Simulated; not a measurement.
Crystal: Pa, the geometry relaxed with DFT, PAW plane waves, r2scan.

```cif
data_structure
_symmetry_space_group_name_H-M 'I4/mmm'
_symmetry_Int_Tables_number 139
_cell_length_a 3.9286
_cell_length_b 3.9286
_cell_length_c 3.1774
_cell_angle_alpha 90.000
_cell_angle_beta 90.000
_cell_angle_gamma 90.000
_cell_volume 49.04
loop_
_atom_site_label
_atom_site_type_symbol
_atom_site_symmetry_multiplicity
_atom_site_Wyckoff_symbol
_atom_site_fract_x
_atom_site_fract_y
_atom_site_fract_z
_atom_site_occupancy
Pa1 Pa 2 a 0.00000 0.00000 0.00000 1
```

### What does its first Brillouin zone look like, and which path through it is standard?

It has a body-centred tetragonal lattice (tI; extended symbol tI1). The zone is an elongated dodecahedron in its combinatorial type: 12 faces (8 with 4 edges, 4 with 6 edges), 28 edges, 18 vertices. Path: Γ–X–M–Γ–Z | Z₀–M | X–P–N–Γ.

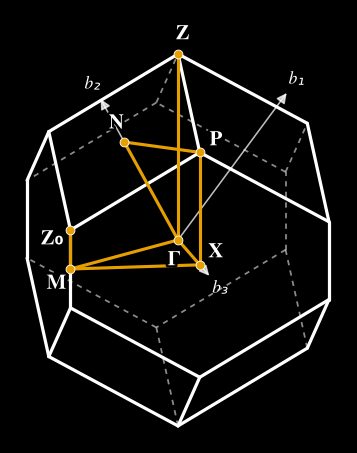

Labels and path follow the convention of Hinuma et al. (2017), as computed by seekpath; the arrows show the directions of the reciprocal primitive vectors b₁, b₂, b₃, in which coordinates are given; lengths include the factor 2π.

| point | k₁ | k₂ | k₃ | length of k (1/Å) |
| --- | --- | --- | --- | --- |
| Γ | 0 | 0 | 0 | 0.000 |
| M | −1/2 | 1/2 | 1/2 | 1.599 |
| X | 0 | 0 | 1/2 | 1.131 |
| P | 1/4 | 1/4 | 1/4 | 1.502 |
| Z | 0.414 | 0.414 | −0.414 | 1.635 |
| Z₀ | −0.414 | 0.586 | 0.414 | 1.635 |
| N | 0 | 1/2 | 0 | 1.272 |

Time and hardware: the run behind this took 35 s of wall time on 2 threads of Arm Neoverse V1. The command was `dft run input.yaml --threads 2 --pin off --max-ram 3584MiB --backend cpu --events-out ev --progress --plain --runs-dir out`. The host was shared with other jobs. The program was a development build.
